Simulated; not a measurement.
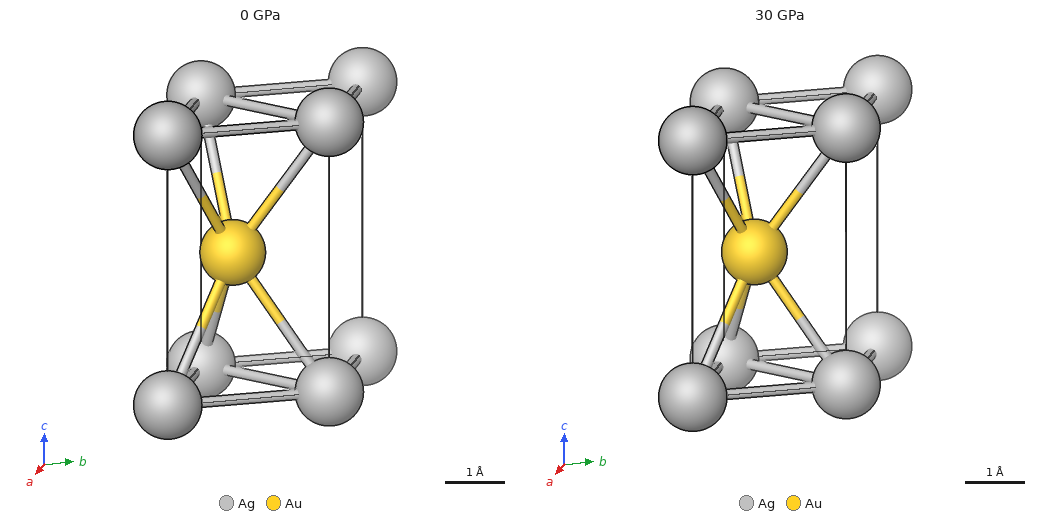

AgAu, space group P-6m2 (No. 187), relaxed (cell and atoms) under a series of hydrostatic pressures; the conventional cell is drawn at the lowest and the highest, to one scale (sticks follow a distance rule). The start was a structure listed in the Materials Project. It needn't be the stable form of this composition.

Alike in all runs: unnamed code; functional r2SCAN; potentials built-in PAW; cutoff 500 eV; k mesh 10 × 10 × 6 on the run's cell of 2 atoms; occupations fermi-dirac, width 0.05 eV; no spin polarisation; no spin-orbit coupling.

| pressure (GPa) | volume (Å³/atom) | a (Å) | c (Å) |
| --- | --- | --- | --- |
| 0.0 | 17.461 | 2.914 | 4.747 |
| 2.0 | 17.195 | 2.899 | 4.724 |
| 5.0 | ? | ? | ? |
| 10.0 | 16.341 | 2.849 | 4.649 |
| 20.0 | 15.558 | 2.802 | 4.576 |
| 30.0 | 14.963 | 2.766 | 4.518 |

What equation of state do the given rows imply, and what volume does it predict for the missing row?

The fit gives V0 = 17.46 Å³/atom, B0 = 124 GPa and B0′ = 5.9, which puts the volume at 5.0 GPa at 16.84 Å³/atom. The run gave volume 16.843 Å³/atom; a 2.879 Å; c 4.694 Å.

Which axis yields most up to 30 GPa?

The axes shrink nearly alike: a −5.1 %, c −4.8 %, against −14.3 % in volume.

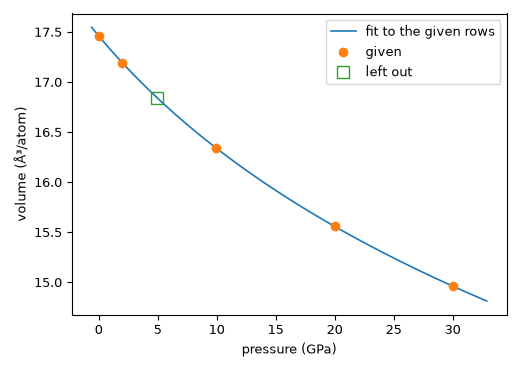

Volume against pressure, with the fit. The structure was kept in its own symmetry, so a change to another phase within this range wouldn't be seen.

Caveat: the plane-wave basis is chosen anew once the cell has moved, so the energies of steps on either side of that aren't comparable; the PAW data sets were made with another functional, which shifts forces and pressure a little; spin-orbit coupling is left out, which matters for Au, if less for volumes and forces than for levels.

Cost: 6 timed runs behind this (r2SCAN cell relaxation; inputs of 2 atoms) needed 26 to 38 s of wall time each (median 37 s), on 2 threads of Arm Neoverse V1. Launch command: `dft run input.yaml --threads 2 --pin off --max-ram 5632MiB --backend cpu --events-out ev --progress --plain --runs-dir out`. The hosts were shared, so the times are rough. The program was a development build.
